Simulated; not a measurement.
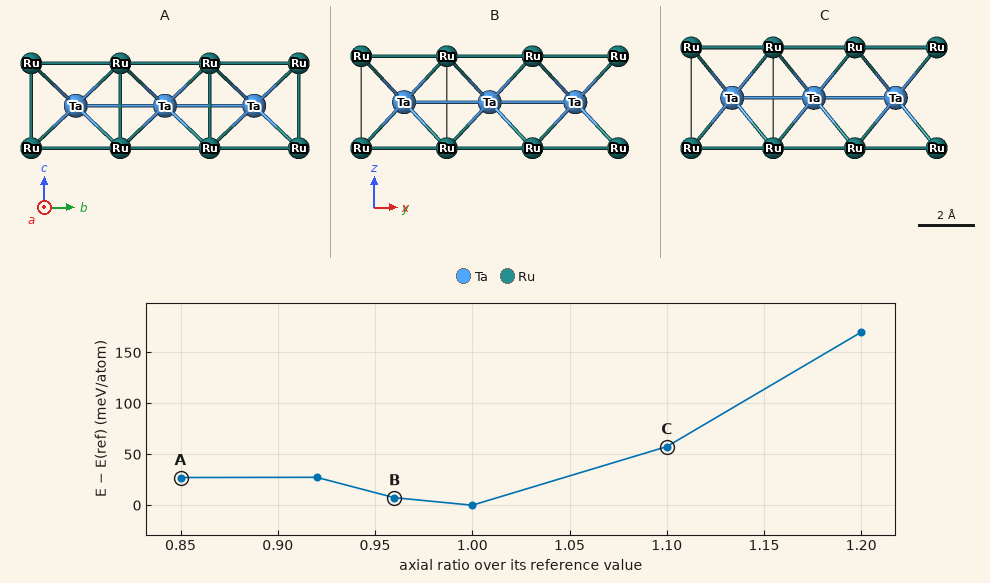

Energy scan for solid TaRu (Cmmm), in which the ratio of the cell's length along z to its lengths across, counted as 1 for the reference, is changed at fixed volume (a c/a path), with the atoms kept at their fractional coordinates. x, y and z are the Cartesian axes of the input. The lettered frames are marked on the plot. Style: ball-and-stick. Shown: the cell of the calculation, repeated 3 × 3 × 1 with one cell outlined, along the a axis.

Level of theory: DFT r2SCAN, scalar-relativistic, plane waves, PAW. Settings: plane-wave cutoff 500 eV; k-point mesh 22 × 22 × 20; occupations gaussian; smearing width 0.15 eV; no spin polarisation. Energies (free energies at the smearing named) are counted from the relaxed crystal.

What does the scan show?

Of the computed points the lowest is at the relative ratio 1.00, 0.0 meV/atom. The end points stand at 27.2 meV/atom (0.85) and 170.0 meV/atom (1.20). The distortion keeps the space group Cmmm. At the relative ratio 1.20 the cell of the drawing goes a 3.041 → 2.861 Å, b 3.041 → 2.861 Å, c 3.402 → 3.842 Å.

Cost: 6 of the runs behind this (r2SCAN single point; inputs of 2 atoms) took 78 s to 1.7 min of wall time each (median 85 s), on one thread of Intel Xeon at 2.7 GHz. The hosts were shared, so the times are rough. The program was a development build.
